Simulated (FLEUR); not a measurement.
# DyAs (Fm-3m) in FLEUR: single point with PBE

Aim: the single point of DyAs with PBE.

Program: FLEUR MaX-R8.1 (later development tree). These are calculated values, not measurements. Logs are shortened: lines on timing, memory, paths and dates and some standing lists are left out, and cuts for length are marked.

## (1) The crystal as given

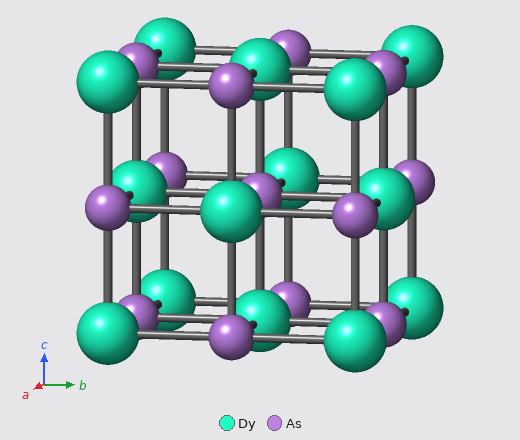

The structure, seen slightly off an axis (dysprosium teal, arsenic purple).

## (2) Single point, PBE, collinear spin, ferromagnetic start

inp.xml reads:

```xml
<?xml version="1.0" encoding="UTF-8" standalone="no"?>
<fleurInput fleurInputVersion="0.39">
   <comment>
      DyAs                                                                                                
   </comment>
   <calculationSetup>
      <cutoffs Kmax="4.36" Gmax="13.5" GmaxXC="13.5" numbands="0"/>
      <scfLoop itmax="60" minDistance="0.00001" maxIterBroyd="15" imix="Anderson" alpha="0.05" precondParam="0.0" spinf="2.0" sdNocoIR="T"/>
      <coreElectrons ctail="T" frcor="F" kcrel="0" coretail_lmax="0"/>
      <xcFunctional name="pbe" relativisticCorrections="F"/>
      <magnetism jspins="2"/>
      <soc l_soc="F" theta="0.0" phi="0.0" spav="F"/>
      <expertModes spex="0" secvar="F"/>
      <geometryOptimization l_f="T" forcealpha="1.0" forcemix="BFGS" epsdisp="0.0005" epsforce="0.0002"/>
      <ldaU l_linMix="F" mixParam="0.05" spinf="1.0"/>
   </calculationSetup>
   <cell>
      <bzIntegration valenceElectrons="41.0" mode="hist" fermiSmearingEnergy="0.00183747">
         <kPointListSelection listName="default-1"/>
         <!-- k-points included here -->
         <xi:include xmlns:xi="http://www.w3.org/2001/XInclude" href="kpts.xml"> </xi:include>
      </bzIntegration>
      <!-- symmetry operations included here -->
      <xi:include xmlns:xi="http://www.w3.org/2001/XInclude" href="sym.xml"> </xi:include>
      <bulkLattice scale="1.0">
         <bravaisMatrix>
            <row-1>    0.0000000000000000     5.4613085000939998     5.4613085000939998</row-1>
            <row-2>    5.4613085000939998     0.0000000000000000     5.4613085000939998</row-2>
            <row-3>    5.4613085000939998     5.4613085000939998     0.0000000000000000</row-3>
         </bravaisMatrix>
      </bulkLattice>
   </cell>
   <atomSpecies>
      <species name="Dysprosium6.501" element="Dy" atomicNumber="66">
         <mtSphere radius="2.65" gridPoints="879" logIncrement="0.015"/>
         <atomicCutoffs lmax="10" lnonsphr="10"/>
         <electronConfig flipSpins="F">
            <coreConfig>(1s1/2) (2s1/2) (2p1/2) (2p3/2) (3s1/2) (3p1/2) (3p3/2) (4s1/2) (3d3/2) (3d5/2) (4p1/2) (4p3/2) (4d3/2) (4d5/2)</coreConfig>
            <valenceConfig>(5s1/2) (5p1/2) (5p3/2) (6s1/2) (4f5/2) (4f7/2)</valenceConfig>
            <stateOccupation state="(4f5/2)" spinUp="3.0" spinDown="1.2857142857143"/>
            <stateOccupation state="(4f7/2)" spinUp="4.0" spinDown="1.7142857142857"/>
         </electronConfig>
         <energyParameters s="6" p="5" d="5" f="4"/>
         <lo type="SCLO" l="0" n="5" eDeriv="0"/>
         <lo type="HELO" l="1" n="6" eDeriv="0"/>
         <lo type="HELO" l="1" n="6" eDeriv="1"/>
         <lo type="SCLO" l="2" n="5" eDeriv="2"/>
         <lo type="SCLO" l="3" n="4" eDeriv="2"/>
      </species>
      <species name="Arsenic (As)" element="As" atomicNumber="33">
         <mtSphere radius="2.25" gridPoints="767" logIncrement="0.016"/>
         <atomicCutoffs lmax="9" lnonsphr="9"/>
         <electronConfig flipSpins="F">
            <coreConfig>(1s1/2) (2s1/2) (2p1/2) (2p3/2) (3s1/2)</coreConfig>
            <valenceConfig>(3p1/2) (3p3/2) (4s1/2) (3d3/2) (3d5/2) (4p1/2) (4p3/2)</valenceConfig>
            <stateOccupation state="(4p1/2)" spinUp="0.500000" spinDown="0.500000"/>
            <stateOccupation state="(4p3/2)" spinUp="1.000000" spinDown="1.000000"/>
         </electronConfig>
         <energyParameters s="4" p="4" d="3" f="4"/>
         <lo type="SCLO" l="1" n="3" eDeriv="0"/>
         <lo type="SCLO" l="1" n="3" eDeriv="1"/>
         <lo type="HELO" l="2" n="4" eDeriv="0"/>
         <lo type="HELO" l="2" n="4" eDeriv="1"/>
         <lo type="SCLO" l="0" n="4" eDeriv="2"/>
         <lo type="SCLO" l="3" n="4" eDeriv="2"/>
      </species>
   </atomSpecies>
   <atomGroups>
      <atomGroup species="Dysprosium6.501">
         <relPos label="                   1">.0000000000 .0000000000 .0000000000</relPos>
         <force calculate="T" relaxXYZ="TTT"/>
      </atomGroup>
      <atomGroup species="Arsenic (As)">
         <relPos label="                   2">1.000/2.000 1.000/2.000 1.000/2.000</relPos>
         <force calculate="T" relaxXYZ="TTT"/>
      </atomGroup>
   </atomGroups>
   <output dos="F" band="F" slice="F">
      <checks vchk="F" cdinf="F"/>
      <bandDOS minEnergy="-.5*Htr" maxEnergy="0.5*Htr" sigma="0.015" storeEVData="T"/>
      <vacuumDOS vacdos="F" integ="F" star="F" nstars="0" locx1="0.0" locy1="0.0" locx2="0.0" locy2="0.0" nstm="0" tworkf="0.0"/>
      <unfoldingBand unfoldBand="F" supercellX="1" supercellY="1" supercellZ="1"/>
      <plotting iplot="0" polar="F">
         <plot TwoD="T" vec1="  1.0  0.0  0.0" vec2="  0.0  1.0  0.0" vec3="  0.0  0.0  1.0" zero="  0.0  0.0  0.0" file="plot"/>
      </plotting>
      <chargeDensitySlicing numkpt="0" minEigenval="0.0" maxEigenval="0.0" nnne="0" pallst="F"/>
      <specialOutput eonly="F"/>
      <moessbauerParams electricFieldGradient="T" isomerShift="T" coreHyperfine="T" valenceHyperfine="T"/>
      <magneticCircularDichroism mcd="F" energyLo="-10.0" energyUp="0.0"/>
   </output>
  <!-- We include the file relax.xml here to enable relaxations (see documentation) -->
  <xi:include xmlns:xi="http://www.w3.org/2001/XInclude" href="relax.xml"> <xi:fallback/> </xi:include>
</fleurInput>
```

crystal.txt reads:

```
DyAs
&input cartesian=F /
0.0000000000  2.8900000000  2.8900000000
2.8900000000  0.0000000000  2.8900000000
2.8900000000  2.8900000000  0.0000000000
1.8897261246
1.0 1.0 1.0

2
66 0.0000000000  0.0000000000  0.0000000000 : 6.501
33 0.5000000000  0.5000000000  0.5000000000

&kpt div1=8 div2=8 div3=8 gamma=T /
```

Potentials or basis: all-electron, FLAPW.

Run with:

```sh
$ inpgen -f crystal.txt -profile fastHighL
$ # inp.xml edited to the form shown
$ fleur_MPI
```

Standard output:

```text
Welcome to FLEUR        (www.flapw.de)
      MaX-Release 8.1          (www.max-centre.eu)

 ========== k-point set info ==========
 Selected k-point list: default-1
 k-point list type: mesh
 8 x 8 x 8
 Number of k points: 29

 ------------Calculation Setup---------------------------
 Number of MPI-tasks      :            1
 Number of PE/node        :            1
 Number of OMP-threads    :            1
 Most efficient MPI parallelization for:
           1          29
 Additional eigenvalue parallelization possible
 Number of basis functions:          553
 Approximate size of matrices (H+S) per k-point:         0.005 GB
 --------------------------------------------------------
 Iteration:     1   Distance:      72.92044769 me/bohr^3
 Iteration:     2   Distance:      41.64253020 me/bohr^3
 Iteration:     3   Distance:      17.23901183 me/bohr^3
 Iteration:     4   Distance:      11.99495659 me/bohr^3
 Iteration:     5   Distance:       3.51728077 me/bohr^3
 Iteration:     6   Distance:       2.96542023 me/bohr^3
 Iteration:     7   Distance:       4.38496918 me/bohr^3
 Iteration:     8   Distance:       7.30116997 me/bohr^3
 Iteration:     9   Distance:       2.54769148 me/bohr^3
 Iteration:    10   Distance:       2.52585062 me/bohr^3
 Iteration:    11   Distance:       5.55961448 me/bohr^3
 Iteration:    12   Distance:       2.13277293 me/bohr^3
 Iteration:    13   Distance:       1.35971881 me/bohr^3
 Iteration:    14   Distance:       1.49378267 me/bohr^3
 Iteration:    15   Distance:       0.31018720 me/bohr^3
 Iteration:    16   Distance:       0.27104716 me/bohr^3
 Iteration:    17   Distance:       0.27215150 me/bohr^3
 Iteration:    18   Distance:       0.18012870 me/bohr^3
 Iteration:    19   Distance:       0.07376957 me/bohr^3
 Iteration:    20   Distance:       0.09025534 me/bohr^3
 Iteration:    21   Distance:       0.07271735 me/bohr^3
 Iteration:    22   Distance:       0.02358524 me/bohr^3
 Iteration:    23   Distance:       0.05127037 me/bohr^3
 Iteration:    24   Distance:       0.02225290 me/bohr^3
 Iteration:    25   Distance:       0.00707215 me/bohr^3
 Iteration:    26   Distance:       0.00981691 me/bohr^3
 Iteration:    27   Distance:       0.00276220 me/bohr^3
 Iteration:    28   Distance:       0.00120583 me/bohr^3
 Iteration:    29   Distance:       0.00101884 me/bohr^3
 Iteration:    30   Distance:       0.00102690 me/bohr^3
 Iteration:    31   Distance:       0.00103677 me/bohr^3
 Iteration:    32   Distance:       0.00093555 me/bohr^3
 Iteration:    33   Distance:       0.00029550 me/bohr^3
 Iteration:    34   Distance:       0.00009883 me/bohr^3
 Iteration:    35   Distance:       0.00004674 me/bohr^3
 Iteration:    36   Distance:       0.00003002 me/bohr^3
 Iteration:    37   Distance:       0.00001145 me/bohr^3
 Iteration:    38   Distance:       0.00000310 me/bohr^3

 ********************************************************************
 Run finished successfully
 Stop message:
   Structural relaxation: Done
 ********************************************************************
```

It took 7.2 min on 1 thread of Intel Xeon Platinum 8488C (Sapphire Rapids), shared host; peak memory 0.09 GiB.

Results:

| Item | Value |
| --- | --- |
| Free energy | -392648.7447 eV |
| Band gap on the k mesh | none (metal or under the smearing width) |
| Net moment | 4.92 μB per cell |
| Site moments | Dy +4.83; As +0.02 μB |
| Valence electrons inside the program's atomic spheres | Dy 17.86; As 19.20 (radii Dy 2.65, As 2.25 bohr) |

Levels at points of the mesh, in eV from the Fermi level:
Spin up:
```
           k point  band 21  band 22  band 23  band 24  band 25  band 26
(0.00, 0.00, 0.00)     0.92     0.92     0.92     1.75     1.75     1.75
(0.00, 0.00, 0.50)    -3.49    -1.86    -1.86     4.23     4.38     4.38
(0.00, 0.50, 0.50)    -2.47    -0.31    -0.31    -0.22     3.76     4.24
```
Spin down:
| k point | band 13 | band 14 | band 15 | band 16 | band 17 | band 18 | band 19 | band 20 | band 21 | band 22 |
| --- | --- | --- | --- | --- | --- | --- | --- | --- | --- | --- |
| (0.00, 0.00, 0.00) | -10.83 | -0.57 | -0.57 | -0.57 | -0.06 | 0.09 | 0.09 | 0.09 | 1.56 | 1.56 |
| (0.00, 0.00, 0.50) | -9.24 | -4.13 | -1.69 | -1.69 | -0.04 | -0.01 | -0.01 | 0.07 | 0.07 | 0.08 |
| (0.00, 0.50, 0.50) | -9.87 | -2.26 | -0.84 | -0.84 | 0.01 | 0.04 | 0.04 | 0.05 | 0.05 | 0.05 |

Core levels (eV from the Fermi level):
```tsv
atom	levels
1 Dy	1s1/2 -53602.0, 2s1/2 -8920.7, 2p1/2 -8483.2, 2p3/2 -7682.9, 3s1/2 -1986.7, 3p1/2 -1796.0, 3p3/2 -1629.9, 4s1/2 -394.6, 3d3/2 -1302.3, 3d5/2 -1266.0, 4p1/2 -319.4, 4p3/2 -282.1, 4d3/2 -158.3, 4d5/2 -151.5
2 As	1s1/2 -11709.8, 2s1/2 -1479.9, 2p1/2 -1321.5, 2p3/2 -1284.9, 3s1/2 -183.9
```

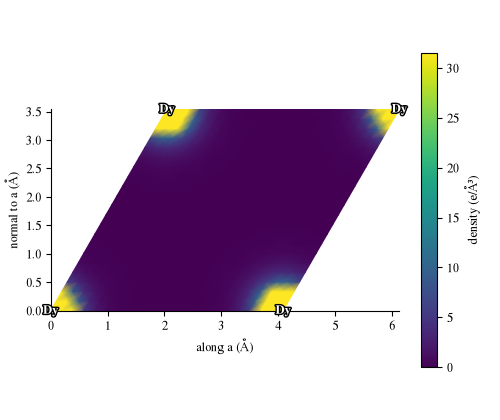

Electron density as the program wrote it (all-electron density) in the ac plane at y = 0.000 (fractional), which holds Dy.

Caveat: the magnetic or orbital state may not be the lowest; spin-orbit coupling is left out, which moves the levels of the heavy elements; without U or exact exchange the open f shell lies at the Fermi level, which spoils levels, moments and volumes. The state reached can hang on the start; a lower one may exist.
